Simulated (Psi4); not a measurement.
# CHF3 (trifluoromethane): wB97X/def2-SVPD

What is the vertical electron affinity of CHF3 (trifluoromethane) at wB97X/def2-SVPD? 

The results are computed with Psi4 1.11.

1 further run of the same task is left out (set aside as unsound or not needed).

**Measured values to compare with.**

NIST CCCBDB quotes, for the gas: dipole moment 1.65 D.

How close the calculation comes is told below.

## 1. The structure to begin with

CHF3 has 5 atoms, charge 0, and is taken as a singlet. As SMILES, `FC(F)F`. Geometry: relaxed at PBE0-D4/def2-TZVP.

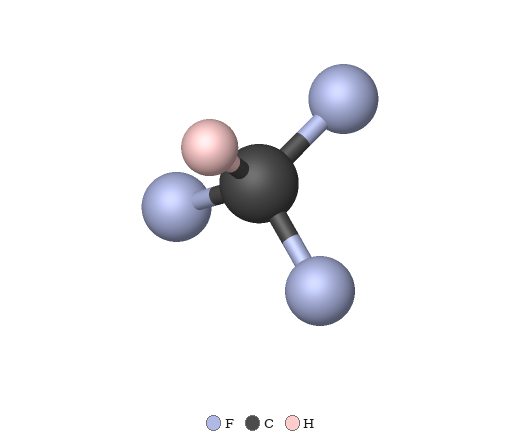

The structure, seen from a chosen angle (fluorine light blue, carbon dark grey, hydrogen pink).

## 2. The energy at wB97X/def2-SVPD

Contents of chf3.xyz:

```xyz
5
CHF3
F     -0.668650    -0.329700     1.079190
C      0.019500     0.056360     0.006820
F      1.047350    -0.773770    -0.157470
F     -0.772570    -0.035090    -1.059420
H      0.374370     1.082210     0.130870
```

Contents of calc.py:

```python
import psi4

psi4.set_memory('2200 MB')
psi4.set_num_threads(1)
psi4.core.set_output_file('psi4.out', False)

with open('chf3.xyz') as f:
    atoms = ''.join(f.readlines()[2:])
geom = psi4.geometry('0 1\n' + atoms + 'symmetry c1\nno_reorient\nno_com')

psi4.set_options({
    'puream': True,
    'e_convergence': 1e-09,
    'd_convergence': 1e-08,
    'scf_type': 'pk',
    'dft_radial_points': 99,
    'dft_spherical_points': 590,
})

E = psi4.energy("wb97x/def2-SVPD")
print(f'total energy {E:.8f} hartree = {E * 27.211386:.5f} eV')
```

Run with:

```sh
$ python calc.py
```

psi4.out:

```text
[...]
  Running in c1 symmetry.
[...]
  Nuclear repulsion =  133.952934315841162
[...]
  Multiplicity = 1
[...]
  Nalpha       = 17
  Nbeta        = 17
[...]
    Number of basis functions: 97
[...]
   @RKS iter   1:  -337.84793296498083   -2.09536e-01   5.13146e-03 DIIS/ADIIS
[...]
   @RKS iter  11:  -337.93082646980156   -5.68434e-14   8.99931e-10 DIIS
[...]
    Orbital Energies [Eh]
    ---------------------
    Doubly Occupied:
       1A    -24.804574     2A    -24.804565     3A    -24.804561
       4A    -10.537244     5A     -1.448550     6A     -1.353137
       7A     -1.353133     8A     -0.849028     9A     -0.743460
      10A     -0.727060    11A     -0.727060    12A     -0.601770
      13A     -0.601769    14A     -0.563311    15A     -0.563310
      16A     -0.540042    17A     -0.517615
[...]
  @RKS Final Energy:  -337.93082646980156
   => Energetics <=
    Nuclear Repulsion Energy =            133.9529343158411621
    One-Electron Energy =                -734.6763038352526110
    Two-Electron Energy =                 289.6118248772781385
    DFT Exchange-Correlation Energy =     -26.8192818276682310
    Empirical Dispersion Energy =           0.0000000000000000
    VV10 Nonlocal Energy =                  0.0000000000000000
    Total Energy =                       -337.9308264698015591
[...]
 Multipole Moments:
 ------------------------------------------------------------------------------------
     Multipole            Electronic (a.u.)      Nuclear  (a.u.)        Total (a.u.)
 ------------------------------------------------------------------------------------
 L = 1.  Multiply by 2.5417464519 to convert [e a0] to [Debye]
 Dipole X            :          5.9809049           -5.7702031            0.2107018
 Dipole Y            :         17.2890349          -16.6799889            0.6090460
 Dipole Z            :          2.0909828           -2.0173015            0.0736813
 Magnitude           :                                                    0.6486611
[...]
```

On the terminal:

```text
total energy -337.93082647 hartree = -9195.56616 eV
```

Wall time 17 s (1 thread of Intel Xeon Platinum 8259CL at 2.50GHz (Skylake/Cascade Lake), shared host); peak memory 1.2 GiB.

## 3. The doublet anion: energy and forces at U-wB97X/def2-SVPD

Contents of job.dat:

```
memory 2200 MB

molecule {
  -1 2
  F
  C 1 1.331379
  F 2 1.331384 1 108.51936
  F 2 1.331392 1 108.51995 3 117.74182
  H 2 1.092561 1 110.40751 3 -121.13036
  units angstrom
  symmetry c1
  no_reorient
  no_com
}

set {
  basis                def2-SVPD
  reference            uks
  puream               true
  e_convergence        1e-09
  d_convergence        1e-08
  scf_type             pk
  dft_radial_points    99
  dft_spherical_points 590
  maxiter              100
}

energy_value, wavefunction = gradient('wb97x', return_wfn=True)
oeprop(wavefunction, 'LOWDIN_CHARGES', 'QUADRUPOLE', 'WIBERG_LOWDIN_INDICES')
```

Run with:

```sh
$ psi4 job.dat job.out -n 1
```

job.out:

```text
[...]
  Running in c1 symmetry.
[...]
  Nuclear repulsion =  133.952939064774938
[...]
  Multiplicity = 2
[...]
  Nalpha       = 18
  Nbeta        = 17
[...]
    Number of basis functions: 97
[...]
   @UKS iter   1:  -337.75565872704368   -1.17262e-01   4.82807e-03 DIIS/ADIIS
[...]
   @UKS iter  14:  -337.84359953255995   -2.49543e-11   8.34362e-09 DIIS
[...]
   @S^2 Observed:                7.508984263E-01
[...]
    Orbital Energies [Eh]
    ---------------------
    Alpha Occupied:
       1A    -24.621750     2A    -24.621740     3A    -24.621736
       4A    -10.329090     5A     -1.263971     6A     -1.169829
       7A     -1.169826     8A     -0.660932     9A     -0.552445
      10A     -0.544346    11A     -0.544346    12A     -0.421278
      13A     -0.421276    14A     -0.381924    15A     -0.381923
      16A     -0.359438    17A     -0.324539    18A      0.082356
    Alpha Virtual:
      19A      0.267104    20A      0.274092    21A      0.274092
      22A      0.353513    23A      0.353514    24A      0.367902
      25A      0.367904    26A      0.369815    27A      0.433941
[...]
  @UKS Final Energy:  -337.84359953255995
   => Energetics <=
    Nuclear Repulsion Energy =            133.9529390647749381
    One-Electron Energy =                -740.8920279754999001
    Two-Electron Energy =                 295.9452137500603044
    DFT Exchange-Correlation Energy =     -26.8497243718952561
    Empirical Dispersion Energy =           0.0000000000000000
    VV10 Nonlocal Energy =                  0.0000000000000000
    Total Energy =                       -337.8435995325599492
[...]
  -Total Gradient:
     Atom            X                  Y                   Z
    ------   -----------------  -----------------  -----------------
       1       -0.002454275752     0.001471843915     0.011891353212
       2        0.012813795805    -0.007745381292    -0.005574783758
       3       -0.002459883233     0.011735280290    -0.002377535318
       4       -0.011548176059    -0.003289261584    -0.002375872235
       5        0.003639786300    -0.002195911497    -0.001580926276
[...]
 Multipole Moments:
 ------------------------------------------------------------------------------------
     Multipole            Electronic (a.u.)      Nuclear  (a.u.)        Total (a.u.)
 ------------------------------------------------------------------------------------
 L = 1.  Multiply by 2.5417464519 to convert [e a0] to [Debye]
 Dipole X            :          2.8282107           -1.3257348            1.5024759
 Dipole Y            :         -1.7081180            0.8006768           -0.9074411
 Dipole Z            :         -1.2291508            0.5761993           -0.6529515
 Magnitude           :                                                    1.8727597
 L = 2.  Multiply by 1.3450342976 to convert [e a0^2] to [Debye ang]
 Quadrupole XX       :        -62.1824709           34.0691098          -28.1133611
 Quadrupole XY       :        -23.7086977           24.7594879            1.0507902
[...]
```

It took 46 s on 1 thread of Intel Xeon Platinum 8259CL at 2.50GHz (Skylake/Cascade Lake), shared host; peak memory 1.2 GiB.

## 4. Outcome

At wB97X/def2-SVPD:

| quantity | value |
| --- | --- |
| singlet CHF3: total energy | -337.93083 Eh |
| singlet CHF3: dipole moment | 1.65 D |
| singlet CHF3: HOMO energy | -14.09 eV |
| singlet CHF3: LUMO energy | 2.71 eV |
| singlet CHF3: HOMO–LUMO gap | 16.80 eV |
| doublet anion: total energy | -337.84360 Eh |
| doublet anion: HOMO energy (highest over α and β) | 2.24 eV |
| doublet anion: LUMO energy (lowest over α and β) | 7.27 eV |
| doublet anion: ⟨S²⟩ | 0.751 |
| doublet anion: largest force on an atom | 0.822 eV/Å |
| vertical electron affinity (to the doublet anion) | -2.374 eV |

What this shows: The anion lies 2.37 eV (229 kJ/mol) above the neutral: the electron isn't bound at this level, and such a value depends on the basis. At wB97X/def2-SVPD: Experiment gives 1.65 D for the dipole moment (NIST CCCBDB), so the computed value is within 0.01 D. The HOMO (doublet anion) lies at positive energy, 2.24 eV; only total energies tell whether the electron is bound.
